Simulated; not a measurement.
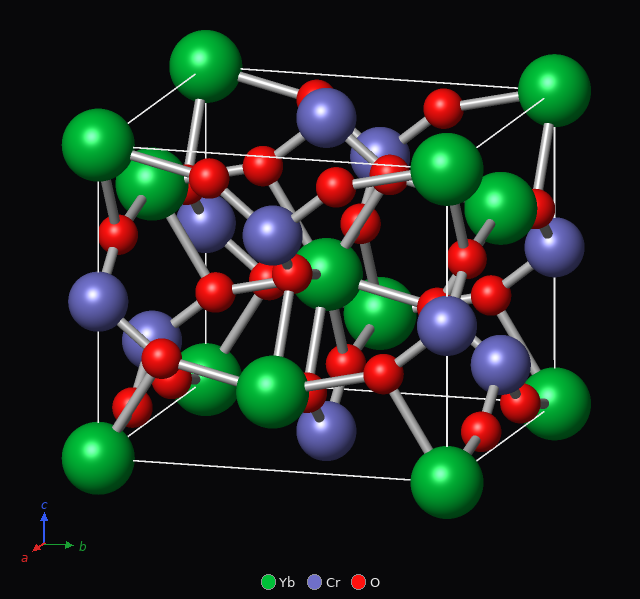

Shown here is a ball-and-stick view of the crystal, taken slightly off an axis. The wireframe shows the conventional unit cell.

The composition is YbCrO4.

### What lies around Yb?

Eight O.

### What lies around O?

Each O has two Yb and one Cr.

### What kind of network do the bonds form?

The bonds build a three-dimensional framework.

The model was built from a structure as deposited in the Crystallography Open Database. Earlier steps of the study may have refined or changed the cell and positions. It was run through an electronic-structure code as a DFT input.

At this level of theory the cell isn't at rest (compressed, at 7 GPa and force components up to 0.7 eV/Å), so its distances can differ from those at equilibrium, the more so the softer the solid.

Timing: the run behind this (12 atoms in its input) needed 60 s of wall time on one thread of Arm Neoverse V1. The host was shared with other jobs. The program was a development build.
